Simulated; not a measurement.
# Single-point calculation of In26ReAs27 (part 3 of 3)

The same run, continued: In26ReAs27 (defect cell, 54 atoms in the cell); DFT PBE, scalar-relativistic, plane waves, PAW, spin-polarised; cutoff 420 eV, 1×1×1 k-mesh, Gaussian smearing of 0.05 eV, collinear spins. The structure derives from an entry of the Crystallography Open Database.

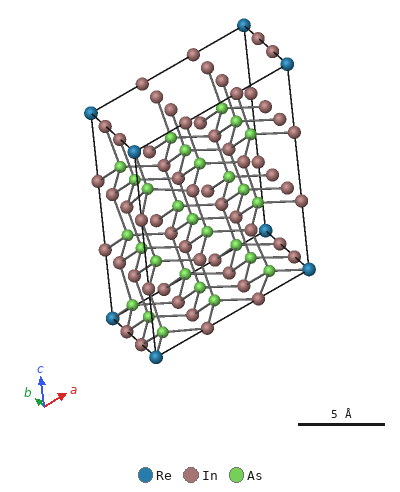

The input geometry (ball-and-stick view of the cell of the calculation, seen slightly off an axis).

The program's output, continued
```
--- Löwdin populations: 54 sites ---
  site symbol       q [e]    m [muB]
     0     Re     14.5895     0.9595
     1     In     12.6877     0.0440
     2     In     12.6877     0.0440
     3     In     12.6876     0.0439
     4     In     12.6719    -0.0011
     5     In     12.6876     0.0439
     6     In     12.6876     0.0440
     7     In     12.6877     0.0440
     8     In     12.6571     0.0001
     9     In     12.6876     0.0439
    10     In     12.6719    -0.0011
    11     In     12.6876     0.0439
    12     In     12.6718    -0.0011
    13     In     12.6719    -0.0011
    14     In     12.6606    -0.0024
    15     In     12.6876     0.0439
    16     In     12.6606    -0.0024
    17     In     12.6606    -0.0024
    18     In     12.6877     0.0440
    19     In     12.6877     0.0440
    20     In     12.6571     0.0001
    21     In     12.6876     0.0439
    22     In     12.6606    -0.0024
    23     In     12.6606    -0.0024
    24     In     12.6571     0.0001
    25     In     12.6606    -0.0024
    26     In     12.6571     0.0001
    27     As     15.2014     0.0065
    28     As     15.2925    -0.0085
    29     As     15.2014     0.0065
    30     As     15.2924    -0.0085
    31     As     15.2924    -0.0085
    32     As     15.3034     0.0437
    33     As     15.2016     0.0065
    34     As     15.3034     0.0438
    35     As     15.3034     0.0437
    36     As     15.2924    -0.0085
    37     As     15.2924    -0.0085
    38     As     15.3034     0.0438
    39     As     15.2924    -0.0085
    40     As     15.3209     0.0004
    41     As     15.3209     0.0004
    42     As     15.3034     0.0436
    43     As     15.3209     0.0004
    44     As     15.3034     0.0436
    45     As     15.2017     0.0065
    46     As     15.3034     0.0438
    47     As     15.3034     0.0438
    48     As     15.3034     0.0436
    49     As     15.3209     0.0004
    50     As     15.3034     0.0436
    51     As     15.3034     0.0436
    52     As     15.3034     0.0436
    53     As     15.3231    -0.0039
  spilling = 0.001413 (of n_electrons = 758.000000)
--- Bader charges: 54 sites ---
  site symbol  charge [e]  shift [e]    m [muB]
     0     Re      0.3913     0.0040     0.8786
     1     In      0.7631     0.0021     0.0346
     2     In      0.7631     0.0021     0.0345
     3     In      0.7631     0.0021     0.0345
     4     In      0.7906     0.0025    -0.0003
     5     In      0.7631     0.0021     0.0344
     6     In      0.7631     0.0021     0.0346
     7     In      0.7631     0.0021     0.0346
     8     In      0.7869     0.0024     0.0051
     9     In      0.7631     0.0021     0.0345
    10     In      0.7906     0.0025    -0.0003
    11     In      0.7631     0.0021     0.0345
    12     In      0.7906     0.0025    -0.0003
    13     In      0.7906     0.0025    -0.0003
    14     In      0.7984     0.0026    -0.0008
    15     In      0.7631     0.0021     0.0345
    16     In      0.7984     0.0026    -0.0008
    17     In      0.7984     0.0026    -0.0008
    18     In      0.7631     0.0021     0.0345
    19     In      0.7631     0.0021     0.0346
    20     In      0.7869     0.0024     0.0051
    21     In      0.7631     0.0021     0.0344
    22     In      0.7984     0.0026    -0.0008
    23     In      0.7984     0.0026    -0.0008
    24     In      0.7870     0.0024     0.0051
    25     In      0.7984     0.0026    -0.0008
    26     In      0.7869     0.0024     0.0051
    27     As     -0.6109     0.0003     0.0515
    28     As     -0.7827     0.0024    -0.0032
    29     As     -0.6110     0.0003     0.0514
    30     As     -0.7827     0.0024    -0.0032
    31     As     -0.7827     0.0024    -0.0032
    32     As     -0.7887     0.0025     0.0426
    33     As     -0.6112     0.0003     0.0515
    34     As     -0.7887     0.0025     0.0426
    35     As     -0.7887     0.0025     0.0426
    36     As     -0.7827     0.0024    -0.0032
    37     As     -0.7827     0.0024    -0.0032
    38     As     -0.7887     0.0025     0.0426
    39     As     -0.7827     0.0024    -0.0032
    40     As     -0.8091     0.0026     0.0001
    41     As     -0.8089     0.0026     0.0001
    42     As     -0.7887     0.0025     0.0425
    43     As     -0.8090     0.0026     0.0001
    44     As     -0.7887     0.0025     0.0425
    45     As     -0.6113     0.0003     0.0514
    46     As     -0.7887     0.0025     0.0426
    47     As     -0.7887     0.0025     0.0426
    48     As     -0.7888     0.0025     0.0424
    49     As     -0.8090     0.0026     0.0001
    50     As     -0.7887     0.0025     0.0424
    51     As     -0.7887     0.0025     0.0424
    52     As     -0.7888     0.0025     0.0425
    53     As     -0.8078     0.0026    -0.0045
  estimated error of the sums over rays = 5.8e-4 e
```

Key numbers

| quantity | value |
| --- | --- |
| outcome | converged |
| electrons treated | 758 |
| free energy | −287526.5162 eV |
| Fermi energy | 8.048 eV |
| gap on the k-point mesh | 0.25 eV |
| net moment of the cell | 2.00 μB |
| integrated absolute moment | 2.30 μB |
| largest force (length of the vector) | 0.037 eV/Å |
| hardware | 8 threads of Intel Xeon (Sapphire Rapids), 64 GiB of memory available, shared host |
| wall time | 2 min (CPU time 16 min) |
| peak memory | 4 GiB |

Warnings of the run: no lower state was ruled out. Spin–orbit coupling is left out, which matters for Re. The k-point mesh may be coarse for a cell of this size, so the results may not be converged.
